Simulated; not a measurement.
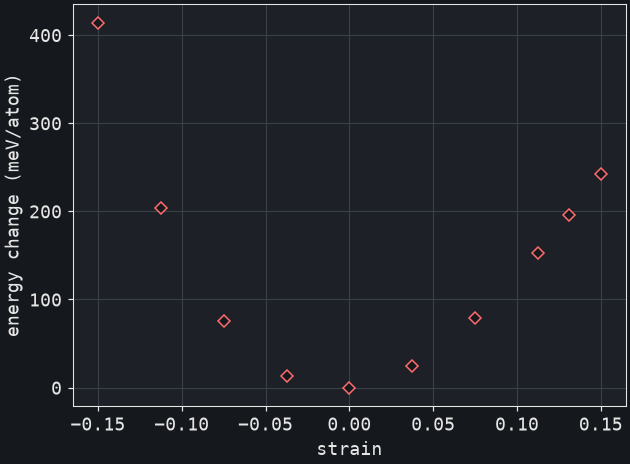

The figure shows the energy change against strain.

Method: homogeneous strain of a crystal along one Voigt pattern with engineering shear, fractional coordinates fixed, by plane-wave density functional theory with PAW datasets, free energies less that of the undisturbed cell, pressure positive in compression; scalar-relativistic. Level: LDA, no spin polarisation.

> For which of these solids was it computed?
A. AlGaN₂, P-4m2 (No. 115), 10.9 Å³/atom, strain pattern [0, 0, 0, 1, 0, 0]
B. C, R-3m (No. 166), 8.6 Å³/atom, strain pattern [0, 0, 0, 0, 0, 1]
C. Al₂O₃, R3m (No. 160), 9.0 Å³/atom, strain pattern [1, 0, 0, 0, 0, 0]

C, Al₂O₃: energy change from 0 meV/atom to 414 meV/atom. The others give: AlGaN₂, energy change from 0.00 meV/atom to 10.83 meV/atom; C, energy change from 0.00 meV/atom to 20.50 meV/atom.

For Al₂O₃, limits of the calculation: reference crystal is not relaxed.

For AlGaN₂, limits of the calculation: reference crystal is not relaxed.

Time and hardware: 28 of the runs behind this (LDA single point; inputs of 2 to 5 atoms) took 2.8 to 90 s of wall time each (median 6.4 s), on one thread of Intel Xeon at 2.5 GHz (Skylake/Cascade Lake) or virtual AMD Turin (Zen 5). The hosts were shared with other jobs. The program was a development build.
